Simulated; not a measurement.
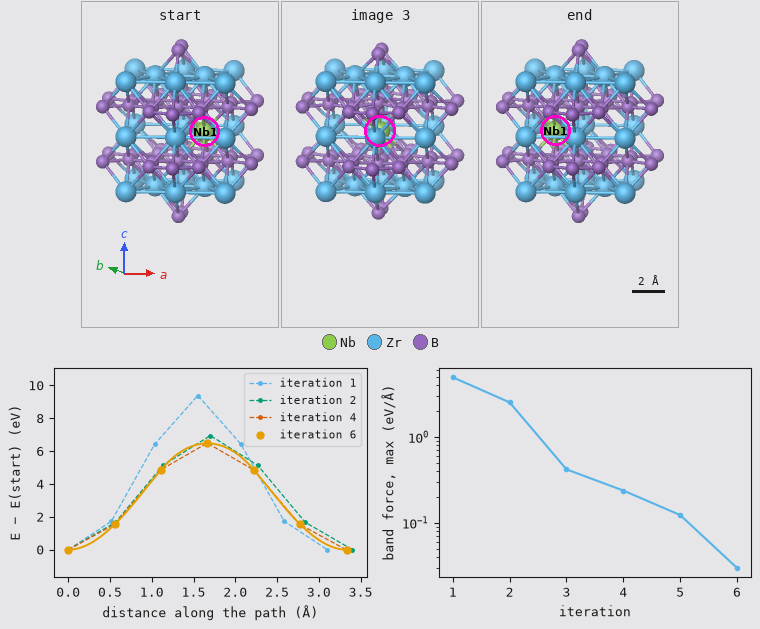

A nudged-elastic-band calculation for a defect cell of composition Zr6NbB16 (23 atoms in the cell). Images are numbered from 0 (start) to 6 (end). The plot follows the band through its iterations. Style: ball-and-stick. Shown: the atoms within 5.8 Å of the middle of the path, from a free direction. The moving atom is ringed, with any periodic copies. Bonds to atoms that aren't drawn are left out.

All numbers below come from DFT PBE, scalar-relativistic, plane waves, PAW.

The input:
```yaml
crystal:
  lattice:
    - [3.1709793521, -5.4922973476, 0.0]
    - [3.1709793521, 5.4922973476, 0.0]
    - [0.0, 0.0, 7.0844529945]
  atoms:
    - { symbol: Nb, position: [0.5, 0.0, 0.0] }
    - { symbol: Zr, position: [0.5, 0.0, 0.5] }
    - { symbol: Zr, position: [1.0, 0.0, 0.5] }
    - { symbol: Zr, position: [0.5, 0.5, 0.0] }
    - { symbol: Zr, position: [0.5, 0.5, 0.5] }
    - { symbol: Zr, position: [0.0, 0.5, 0.0] }
    - { symbol: Zr, position: [0.0, 0.5, 0.5] }
    - { symbol: B, position: [0.3315490187, 0.1643895351, 0.2453360097] }
    - { symbol: B, position: [0.3315490187, 0.1643895351, 0.7546639903] }
    - { symbol: B, position: [0.8328405164, 0.1643895351, 0.2453360097] }
    - { symbol: B, position: [0.8328405164, 0.1643895351, 0.7546639903] }
    - { symbol: B, position: [0.3345304789, 0.6690609577, 0.2503149389] }
    - { symbol: B, position: [0.3345304789, 0.6690609577, 0.7496850611] }
    - { symbol: B, position: [0.8342679599, 0.6685359198, 0.2471374541] }
    - { symbol: B, position: [0.8342679599, 0.6685359198, 0.7528625459] }
    - { symbol: B, position: [0.6654695211, 0.3309390423, 0.2503149389] }
    - { symbol: B, position: [0.6654695211, 0.3309390423, 0.7496850611] }
    - { symbol: B, position: [0.1657320401, 0.3314640802, 0.2471374541] }
    - { symbol: B, position: [0.1657320401, 0.3314640802, 0.7528625459] }
    - { symbol: B, position: [0.6684509813, 0.8356104649, 0.2453360097] }
    - { symbol: B, position: [0.6684509813, 0.8356104649, 0.7546639903] }
    - { symbol: B, position: [0.1671594836, 0.8356104649, 0.2453360097] }
    - { symbol: B, position: [0.1671594836, 0.8356104649, 0.7546639903] }
basis:
  ecutwfc: 420
  xc_grid: 2
kpoints:
  mp_grid: { grid: [4, 4, 3], shift: [0.0, 0.0, 0.0] }
hamiltonian:
  xc: pbe
scf:
  occupations: { method: gaussian, width: 0.1 }
output:
  forces: true
neb:
  images: 5
  f_tol: 0.05
  max_iterations: 70
  order_check: false
  final_atoms:
    - { symbol: Nb, position: [0.0, 0.0, 0.0] }
    - { symbol: Zr, position: [0.5, 0.0, 0.5] }
    - { symbol: Zr, position: [1.0, 0.0, 0.5] }
    - { symbol: Zr, position: [0.5, 0.5, 0.0] }
    - { symbol: Zr, position: [0.5, 0.5, 0.5] }
    - { symbol: Zr, position: [0.0, 0.5, 0.0] }
    - { symbol: Zr, position: [0.0, 0.5, 0.5] }
    - { symbol: B, position: [0.332840515, 0.1643895359, 0.245336015] }
    - { symbol: B, position: [0.332840515, 0.1643895359, 0.754663985] }
    - { symbol: B, position: [0.8315490209, 0.1643895359, 0.245336015] }
    - { symbol: B, position: [0.8315490209, 0.1643895359, 0.754663985] }
    - { symbol: B, position: [0.3342679575, 0.668535915, 0.2471374543] }
    - { symbol: B, position: [0.3342679575, 0.668535915, 0.7528625457] }
    - { symbol: B, position: [0.8345304826, 0.6690609652, 0.2503149386] }
    - { symbol: B, position: [0.8345304826, 0.6690609652, 0.7496850614] }
    - { symbol: B, position: [0.6657320425, 0.331464085, 0.2471374543] }
    - { symbol: B, position: [0.6657320425, 0.331464085, 0.7528625457] }
    - { symbol: B, position: [0.1654695174, 0.3309390348, 0.2503149386] }
    - { symbol: B, position: [0.1654695174, 0.3309390348, 0.7496850614] }
    - { symbol: B, position: [0.667159485, 0.8356104641, 0.245336015] }
    - { symbol: B, position: [0.667159485, 0.8356104641, 0.754663985] }
    - { symbol: B, position: [0.1684509791, 0.8356104641, 0.245336015] }
    - { symbol: B, position: [0.1684509791, 0.8356104641, 0.754663985] }
```

Command:
```bash
dft run input.yaml --threads 4 --pin off --max-ram 8192MiB --backend cpu --events-out ev --progress --plain --runs-dir out
```

How did the profile develop, and is the result final?

Answer. The run is converged, with reservations. The band converged in 6 iterations. The largest component of the band force went from 5 to 0.03 eV/Å. The climbing image converged on the top of the path. Its curvatures weren't checked. The first iteration put the highest image at 9.39 eV. The two ends have the same energy, and the highest point, image 3, lies 6.47 eV above the start.

Limits of the set-up: the periodic images lie only 6.3 Å apart, so the values are limited by the cell's size.

The PBE path search behind this (23 atoms in its input) needed 6 min of wall time on 4 threads of Intel Xeon Platinum 8488C (Sapphire Rapids), with a peak memory of 2.4 GiB. The host was shared, so the time is rough. The program was a development build.
